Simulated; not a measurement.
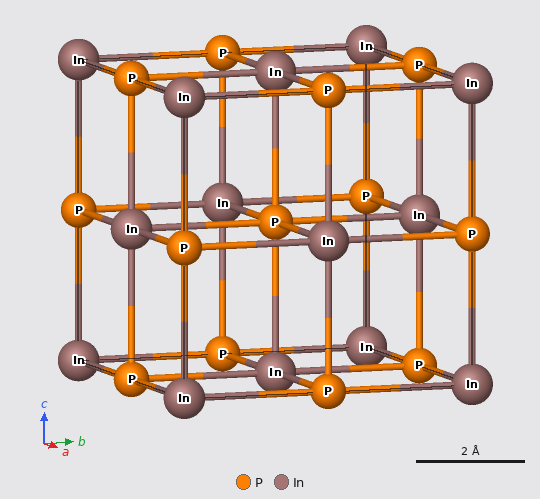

Shown here is a ball-and-stick view of the crystal, taken slightly off an axis. The edges of the drawn cell (a repeat of the simulation cell) are marked. Cell: a = 5.710 Å, b = 5.710 Å, c = 5.653 Å, α = 90.00°, β = 90.00°, γ = 90.00°.

Give a description of the structure.

- The solid is InP.
- Strictly the space group is I4/mmm (No. 139, within 0.01 Å). It is a distorted form of a face-centred cubic structure, space group Fm-3m (No. 225) within 0.25 Å: rock salt (NaCl type).
- In the cell are 4 In, 4 P, which makes 4 formula units.
- The neighbours of P are six In in an octahedral arrangement at about 2.8 Å. Each In atom has six P in an octahedral arrangement at about 2.8 Å around it.
- The bonds build a three-dimensional framework.

The initial geometry was a structure as deposited in the Crystallography Open Database. The cell was then strained or its atoms displaced on purpose. It was run through an electronic-structure code as a DFT input.

At this level of theory the cell isn't at rest (stretched, at -9 GPa), so its distances can differ from those at equilibrium, the more so the softer the solid.

Cost: the run behind this (2 atoms in its input) took 7.4 s of wall time on one thread of Intel Xeon Platinum 8488C (Sapphire Rapids), with a peak memory of 0.5 GiB. Command: `dft run input.yaml --threads 1 --pin off --max-ram 3072MiB --backend cpu --events-out ev --progress --plain --runs-dir out`. The host was shared, so the time is rough. The program was a development build.
